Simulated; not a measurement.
# Geometry relaxation, with input and output: Ta₂N (part 2 of 2)

The same run, continued: Ta₂N (9 atoms in the cell); DFT LDA, scalar-relativistic, plane waves, PAW, no spin polarisation; cutoff 420 eV, 12×12×8 k-mesh, Gaussian smearing of 0.1 eV. The structure derives from a Materials Project entry.

Geometry of the input (Å; fractional positions):
```
5.2328  0.0000  0.0000
-2.6164  4.5317  0.0000
0.0000  0.0000  4.8769
Ta 0.6667  0.6667  0.7528
Ta 0.0000  0.3333  0.7528
Ta 0.3333  0.0000  0.7528
Ta 0.3333  0.3333  0.2472
Ta -0.0000  0.6667  0.2472
Ta 0.6667  0.0000  0.2472
N  0.6667  0.3333  0.5000
N  0.3333  0.6667  0.5000
N  0.0000  0.0000  0.0000
```

## Output, continued
```
--- Per-component energies (eV) ---
  E_band       = -458.537653
  E_kinetic    = 2611.318511
  E_local      = -3548.499175  (includes V_loc(G=0)·N_el)
  E_nonlocal   = 263.445411
  E_hartree    = 1226.241652
  E_xc         = -1488.182123
  E_vxc        = -1463.618738  (∫ρ·V_xc dr)
  E_paw        = -49251.200663  (= ΣΔE_a)
  E_vpaw       = -773.668168  (= ΣTr[D̂ρ^β])
  E_aug_tail   = 0.001349  (compensation charges beyond the density's cutoff)
  E_ewald      = -9042.040177
  E_core_change = 1.793549  (= ΣΔE_core)
  E_smearing   = -0.013268  (= −TS)
  E_closure    = 0.000000  (closes the sum)
  Σ components = -59227.134934   (vs F -59227.134934, Δ=0.00e0)
--- Forces (eV/Å), atoms counted from 1 ---
  atom   1  Ta    -0.00083108    -0.00143948     0.00064556
  atom   2  Ta    -0.00083108     0.00143948     0.00064556
  atom   3  Ta     0.00166216     0.00000000     0.00064556
  atom   4  Ta     0.00083108     0.00143948    -0.00064556
  atom   5  Ta     0.00083108    -0.00143948    -0.00064556
  atom   6  Ta    -0.00166216     0.00000000    -0.00064556
  atom   7  N     -0.00000000     0.00000000     0.00000000
  atom   8  N      0.00000000    -0.00000000    -0.00000000
  atom   9  N      0.00000000    -0.00000000    -0.00000000
  max |Σ_I F_I| component: 9.11e-18 eV/Å
--- Stress (GPa, compression-positive) ---
        0.001464      -0.000000      -0.000000
        0.000000       0.001464       0.000000
       -0.000000       0.000000       0.015749
  P = ⅓ Tr σ = 0.0062 GPa (0.062 kbar)
--- Band table (eV; the first three rows and the last of 131) ---
  k-point 0: bands = ["-47.9537", "-47.8648", "-47.8480", "-47.8480", "-47.8476", "-47.8476", "-15.3720", "-14.9419", "-14.7482", "-14.7482", "-14.7322", "-14.7322", "-14.6917", "-14.5894", "-14.5543", "-14.4442", "-14.4442", "-14.4251", "-14.4251", "-14.1333", "-14.1333", "-14.0182", "-14.0182", "-13.9707", "2.5005", "4.0278", "4.7359", "11.5346", "12.9656", "12.9656", "13.2053", "13.2053", "13.8996", "13.8996", "14.0024", "14.2645", "14.3323", "17.0842", "17.6127", "17.6127", "18.2873", "18.2873", "18.7562", "19.4249", "19.8171", "19.8171", "19.9301", "20.1661", "20.1661", "21.0252", "21.0252", "22.1191", "22.1191", "23.3297", "23.5298", "23.9903"]
  k-point 1: bands = ["-47.9503", "-47.8682", "-47.8483", "-47.8483", "-47.8473", "-47.8473", "-15.3376", "-14.9283", "-14.8536", "-14.8536", "-14.6742", "-14.6597", "-14.6597", "-14.6111", "-14.5691", "-14.4919", "-14.4919", "-14.3487", "-14.3487", "-14.1245", "-14.1245", "-14.0185", "-14.0185", "-14.0096", "2.5862", "4.0356", "4.6524", "11.5912", "12.4950", "12.4950", "13.5733", "13.5733", "13.8434", "13.9780", "13.9780", "13.9816", "14.8528", "17.1718", "17.6965", "17.6965", "18.2789", "18.2789", "18.6842", "19.3096", "19.5635", "19.5635", "19.9064", "20.3917", "20.3917", "21.2599", "21.2599", "22.0402", "22.0402", "22.8997", "23.5819", "23.8897"]
  k-point 2: bands = ["-47.9408", "-47.8778", "-47.8487", "-47.8487", "-47.8469", "-47.8469", "-15.2404", "-14.9532", "-14.9532", "-14.8897", "-14.6838", "-14.6827", "-14.6827", "-14.6138", "-14.6104", "-14.4504", "-14.4504", "-14.2805", "-14.2805", "-14.1149", "-14.1042", "-14.1042", "-14.0160", "-14.0160", "2.8288", "4.0543", "4.4152", "11.7471", "12.0186", "12.0186", "13.4528", "13.5835", "13.5835", "13.9320", "14.3888", "14.3888", "15.5457", "17.4076", "17.8638", "17.8638", "18.3153", "18.3153", "18.5274", "19.0015", "19.2326", "19.2326", "19.6840", "20.7187", "20.7187", "21.7566", "21.7566", "21.9989", "21.9989", "22.1191", "23.4446", "23.4446"]
  k-point 130: bands = ["-47.8922", "-47.8922", "-47.8918", "-47.8452", "-47.8444", "-47.8444", "-15.0845", "-15.0845", "-15.0050", "-14.7731", "-14.6728", "-14.6728", "-14.6500", "-14.6500", "-14.6197", "-14.4032", "-14.3332", "-14.3332", "-14.2820", "-14.2820", "-14.1890", "-14.0683", "-14.0169", "-14.0169", "3.7546", "3.7546", "3.8122", "11.7178", "11.9561", "11.9561", "13.4938", "13.4938", "14.0586", "14.2116", "14.4743", "14.4743", "16.0548", "16.4288", "16.4288", "16.8099", "17.3787", "17.3787", "18.4553", "18.4553", "18.8335", "20.3754", "20.3754", "21.0554", "22.0660", "22.5084", "22.5084", "22.9534", "22.9534", "23.0203", "23.8447", "23.8447"]
--- Relaxed structure (3 steps of the walk, 2 accepted, 1 SCFs on fresh bases) ---
  F+E_penalty+E_count = -59227.13493424 eV   max|allowed force component| = 1.662e-3 eV/Å   (the final SCF, on the basis selected at the relaxed cell)
  cell:  # Å, volume = 115.6266 Å³
    - [5.22863857049758, 0.0, -6.895051689349866e-35]
    - [-2.61431928524879, 4.528133829258056, 3.447525844674933e-35]
    - [-6.426167014178863e-35, 0.0, 4.883712047663562]
  atoms:
    - { symbol: Ta, position: [0.6667781642992063, 0.6667781642992063, 0.7527187114553389] }
    - { symbol: Ta, position: [9.251158000865982e-36, 0.3332218357007937, 0.7527187114553389] }
    - { symbol: Ta, position: [0.3332218357007937, 1.3291483422789688e-21, 0.7527187114553389] }
    - { symbol: Ta, position: [0.3332218357007937, 0.3332218357007937, 0.2472812885446612] }
    - { symbol: Ta, position: [5.551115123125783e-17, 0.6667781642992063, 0.2472812885446612] }
    - { symbol: Ta, position: [0.6667781642992062, 1.3291483422789688e-21, 0.2472812885446612] }
    - { symbol: N, position: [0.6666666666666667, 0.33333333333333337, 0.5] }
    - { symbol: N, position: [0.33333333333333326, 0.6666666666666667, 0.5] }
    - { symbol: N, position: [1.2401122860452647e-21, 1.3291483422789688e-21, 2.470128798526671e-21] }
```

## Trajectory as extended XYZ (Å, eV, eV/Å), 4 frames, from step=1 to step=4
```
9
Lattice="5.2328 0.0000 0.0000 -2.6164 4.5317 0.0000 0.0000 0.0000 4.8769" Properties=species:S:1:pos:R:3:forces:R:3 step=1 energy=-59227.13456 pressure_GPa=-0.05
Ta    1.7444    3.0215    3.6714    0.0018   0.0031  -0.0155
Ta   -0.8720    1.5103    3.6714    0.0018  -0.0031  -0.0155
Ta    1.7439    0.0000    3.6714   -0.0036   0.0000  -0.0155
Ta    0.8720    1.5103    1.2055   -0.0018  -0.0031   0.0155
Ta   -1.7444    3.0215    1.2055   -0.0018   0.0031   0.0155
Ta    3.4889    0.0000    1.2055    0.0036   0.0000   0.0155
N     2.6164    1.5106    2.4385    0.0000   0.0000   0.0000
N     0.0000    3.0212    2.4385    0.0000   0.0000   0.0000
N     0.0000    0.0000    0.0000    0.0000   0.0000   0.0000
9
Lattice="5.2224 0.0000 0.0000 -2.6112 4.5227 0.0000 0.0000 0.0000 4.8970" Properties=species:S:1:pos:R:3:forces:R:3 step=2 energy=-59227.13352 pressure_GPa=-0.09 accepted=F
Ta    1.7416    3.0165    3.6846   -0.0094  -0.0163   0.0440
Ta   -0.8696    1.5062    3.6846   -0.0094   0.0163   0.0440
Ta    1.7392    0.0000    3.6846    0.0188   0.0000   0.0440
Ta    0.8696    1.5062    1.2124    0.0094   0.0163  -0.0440
Ta   -1.7416    3.0165    1.2124    0.0094  -0.0163  -0.0440
Ta    3.4831    0.0000    1.2124   -0.0188   0.0000  -0.0440
N     2.6112    1.5076    2.4485    0.0000   0.0000   0.0000
N     0.0000    3.0151    2.4485    0.0000   0.0000   0.0000
N     0.0000    0.0000    0.0000    0.0000   0.0000   0.0000
9
Lattice="5.2286 0.0000 0.0000 -2.6143 4.5281 0.0000 0.0000 0.0000 4.8837" Properties=species:S:1:pos:R:3:forces:R:3 step=3 energy=-59227.13498 pressure_GPa=0.01
Ta    1.7432    3.0193    3.6761   -0.0008  -0.0014   0.0007
Ta   -0.8711    1.5089    3.6761   -0.0008   0.0014   0.0007
Ta    1.7423    0.0000    3.6761    0.0017   0.0000   0.0007
Ta    0.8711    1.5089    1.2077    0.0008   0.0014  -0.0007
Ta   -1.7432    3.0193    1.2077    0.0008  -0.0014  -0.0007
Ta    3.4863    0.0000    1.2077   -0.0017   0.0000  -0.0007
N     2.6143    1.5094    2.4419    0.0000   0.0000   0.0000
N     0.0000    3.0188    2.4419    0.0000   0.0000   0.0000
N     0.0000    0.0000    0.0000    0.0000   0.0000   0.0000
9
Lattice="5.2286 0.0000 0.0000 -2.6143 4.5281 0.0000 0.0000 0.0000 4.8837" Properties=species:S:1:pos:R:3:forces:R:3 step=4 energy=-59227.13493 pressure_GPa=0.01
Ta    1.7432    3.0193    3.6761   -0.0008  -0.0014   0.0006
Ta   -0.8711    1.5089    3.6761   -0.0008   0.0014   0.0006
Ta    1.7423    0.0000    3.6761    0.0017   0.0000   0.0006
Ta    0.8711    1.5089    1.2077    0.0008   0.0014  -0.0006
Ta   -1.7432    3.0193    1.2077    0.0008  -0.0014  -0.0006
Ta    3.4863    0.0000    1.2077   -0.0017   0.0000  -0.0006
N     2.6143    1.5094    2.4419    0.0000   0.0000   0.0000
N     0.0000    3.0188    2.4419    0.0000   0.0000   0.0000
N     0.0000    0.0000    0.0000    0.0000   0.0000   0.0000
```

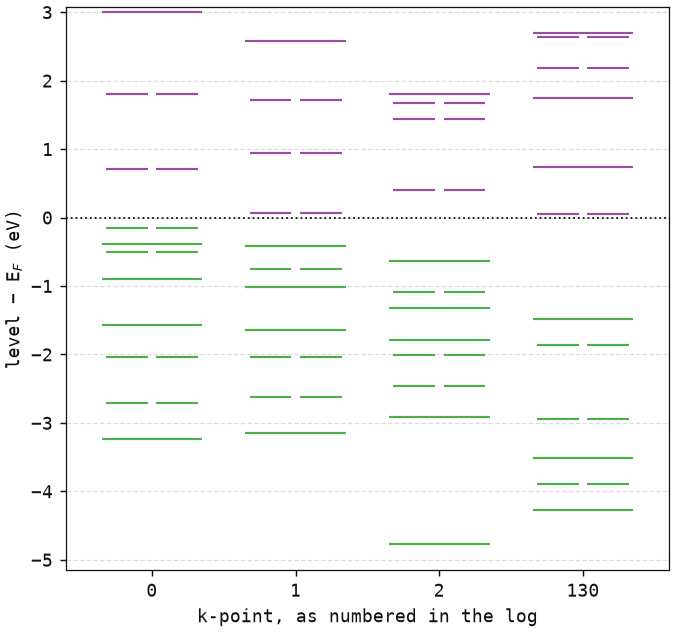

*Kohn–Sham levels near the Fermi level (dotted) at the few k-points that the log prints; levels within 0.02 eV of each other stand side by side.*

The system is metallic on the full mesh.

## Results in brief

- outcome: converged
- space group (tolerance 0.01 Å): P-31m (162)
- electrons treated: 93
- free energy: −59227.1349 eV
- Fermi energy: 20.320 eV
- gap on the k-point mesh: none (metallic)
- pressure: 0.01 GPa
- final volume: 115.63 Å³
- largest force (length of the vector) at the end: 0.002 eV/Å
- final cell: a = 5.229 Å, b = 5.229 Å, c = 4.884 Å, α = 90.00°, β = 90.00°, γ = 120.00°
- wall time: 1.7 min (CPU time 3.3 min)
- peak memory: 0.86 GiB

## Remarks

Spin–orbit coupling is left out, which matters for Ta. The cell holds an odd number of electrons but the run has no spin polarisation.

Hardware: 2 threads of AMD EPYC 7R43 (Zen 3). The host was shared, and the program was a development build.
